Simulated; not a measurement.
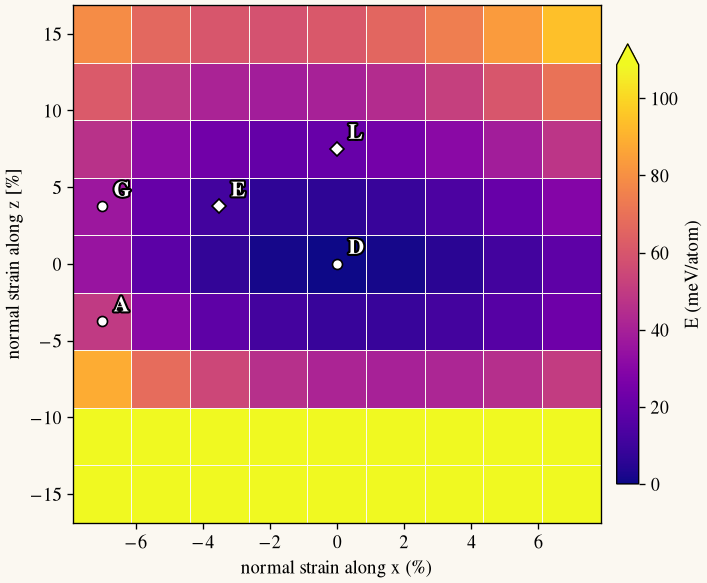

KF (Fm-3m, No. 225; 2 atoms in the cell). 
- The energy is mapped over two homogeneous strains (x, y and z along the cube axes).
- The first coordinate is: normal strain along x; the second: normal strain along z.
- Nothing is relaxed (symmetry fixes all fractional coordinates).
- Grid: 9 × 9 points.
- Points are written as (first, second).
- All energies are given in meV/atom relative to the lowest grid point.
- The calculation used DFT LDA, scalar-relativistic, plane waves, PAW. Settings: cutoff 520 eV, k-mesh 8×8×8, gaussian smearing 0.05 eV, no spin polarisation.

In the figure: one coloured cell a grid point, one colour for all values above the top of the scale, lettered points.

Question: Is A the lowest point of the computed grid?

Answer: No. A lies 49 meV/atom above the lowest grid point, which is at (0.00 %, 0.00 %).

Question: Rank the lettered points by energy, lowest first.

Answer: D (0 meV/atom), E (11 meV/atom), L (21 meV/atom), G (36 meV/atom), A (49 meV/atom).

Question: What kind of point is each of D, E, L: minimum, saddle, maximum or slope?

Answer: D: minimum; E: on a slope; L: on a slope. (In these two coordinates alone; a stationary point may lie a little off the grid point.)

The run behind this (2 atoms in its input) took 2.9 min (wall time) on one thread of Arm Neoverse V2. The command was `dft run input.yaml --threads 1 --pin off --max-ram 2048MiB --backend cpu --events-out ev --progress --plain --runs-dir out`. The host was shared, and the program was a development build.
